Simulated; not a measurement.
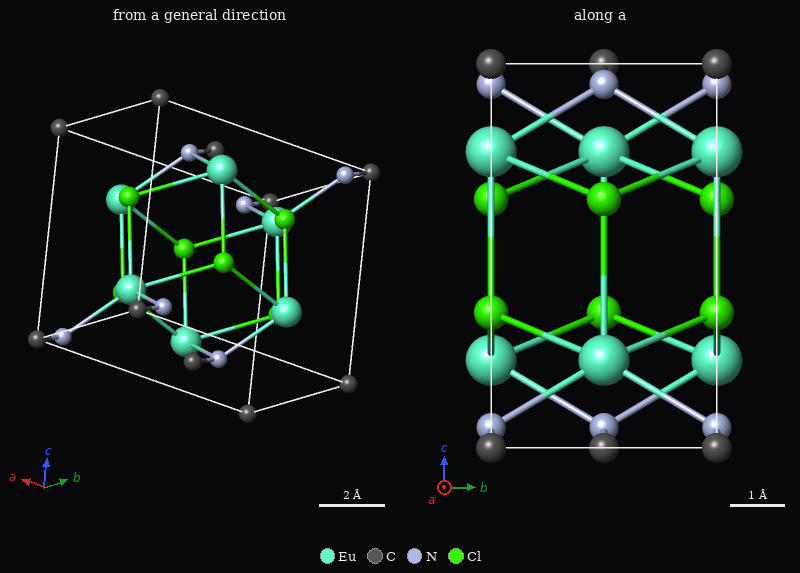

This ball-and-stick model is shown from a general direction and along the a axis. The edges of the conventional unit cell are marked.

Unit-cell dimensions: a = 9.67 Å, b = 4.22 Å, c = 7.25 Å, α = 90.00°, β = 98.18°, γ = 90.00°.

Question: What is the formula unit?

Answer: Eu2CN2Cl2. The cell holds 4 Eu, 2 C, 4 N, 4 Cl, counting shared atoms by their share.

Question: What are the crystal system and the lattice centring?

Answer: Base-centred monoclinic.

Question: What is the Hermann-Mauguin symbol of the space group?

Answer: C2/m (No. 12), with Eu on 4i, C on 2a, N on 4i and Cl on 4i.

Question: How far does the bonding extend?

Answer: The bonds build a three-dimensional framework.

The structure was taken from a structure as deposited in the Crystallography Open Database. Earlier steps of the study, as a rule a relaxation of our own, may have changed the cell and positions, so they can lie some per cent off the listed ones. The program was used for an electronic-structure calculation on it.

Run time: the PBE single point behind this (21 atoms in its input) took 11 s of wall time on 8 threads of Arm Neoverse V1, with a peak memory of 1.7 GiB. The host was shared with other jobs. The program was a development build.
